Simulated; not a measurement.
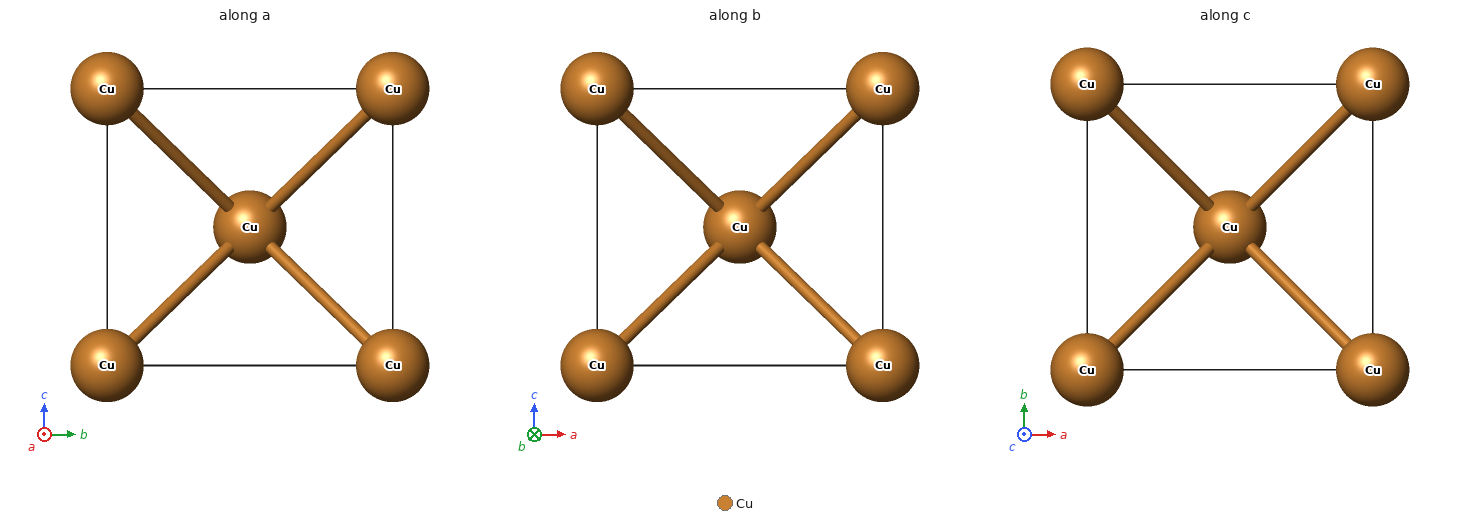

Shown here is a ball-and-stick view of the crystal, taken along the a axis, along the b axis and along the c axis. The frame is the conventional unit cell; atoms at its boundary are shown with their periodic copies.

Unit-cell dimensions: a = 2.890 Å, b = 2.890 Å, c = 2.802 Å, α = 90.00°, β = 90.00°, γ = 90.00°.

Sticks mark Cu–Cu up to 2.77 Å (cut-off distances).

The composition is Cu.

> Which of the Bravais lattices applies?

Body-centred tetragonal.

> Which space group does it belong to?

I4/mmm (No. 139), with Cu on 2a.

The starting point was a structure listed in the Materials Project. Later steps of the study changed the cell or its atoms. It was run through an electronic-structure code as a DFT input.

At this level of theory the run's own cell isn't at rest (stretched, at -5 GPa), so its distances can differ from those at equilibrium, the more so the softer the solid.

The PBEsol single point behind this (2 atoms in its input) needed 14 s on one thread of Arm Neoverse V1, with a peak memory of 0.51 GiB. The host was shared, so the time is rough. The program was a development build.
